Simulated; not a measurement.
```
Hf Te
1.0
     3.99240    0.00000    0.00000
    -1.99620    3.45752    0.00000
     0.00000    0.00000    7.03236
Hf Te
1 2
Cartesian
  0.0000 0.0000 0.0000
  1.9962 1.1525 5.2933
  0.0000 2.3050 1.7391
```

Space group P-3m1; a cell that goes back to a database of computed crystals (as listed there, or changed since), not necessarily the ambient phase.

The calculation used Kohn-Sham DFT of a periodic cell, PBE, spin-orbit coupling, built-in PAW.

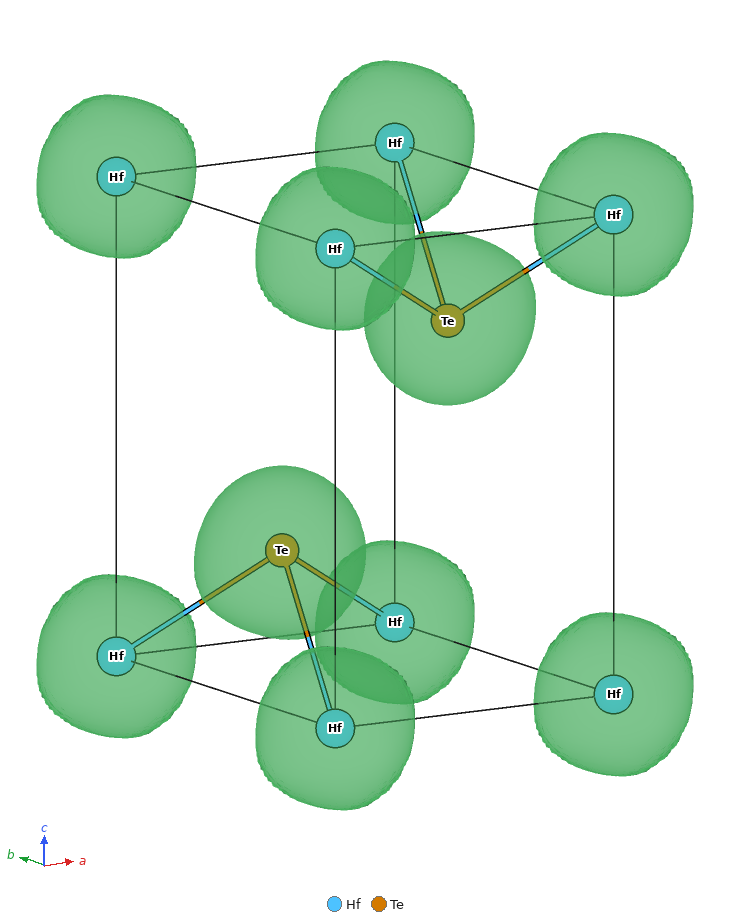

HfTe2. Isosurface of the valence pseudo-density at 0.4 e/Å³ (green), seen at an oblique angle. Sticks mark near contacts.

The density is the valence pseudo-density of a PAW calculation; it isn't the true density close to the nuclei.

> Which contacts does the surface bridge?

At this value the density breaks into separate islands; it holds about 85 % of the electrons treated as valence (semicore included). It bridges none of the near contacts. It is pinched off along the shortest Hf–Te (2.89 Å) contacts. On the grid the lowest density along these lines, outside the cores, is 0.34 e/Å³ (Hf–Te, 2.89 Å).

The PBE band structure with spin-orbit coupling behind this (3 atoms in its input) took 1.9 min on 2 threads of Intel Xeon at 2.7 GHz, with a peak memory of 1.2 GiB. Command: `dft run input.yaml --threads 2 --pin off --max-ram 5632MiB --backend cpu --events-out ev --progress --plain --runs-dir out`. The host was shared, so the time is rough. The program was a development build.
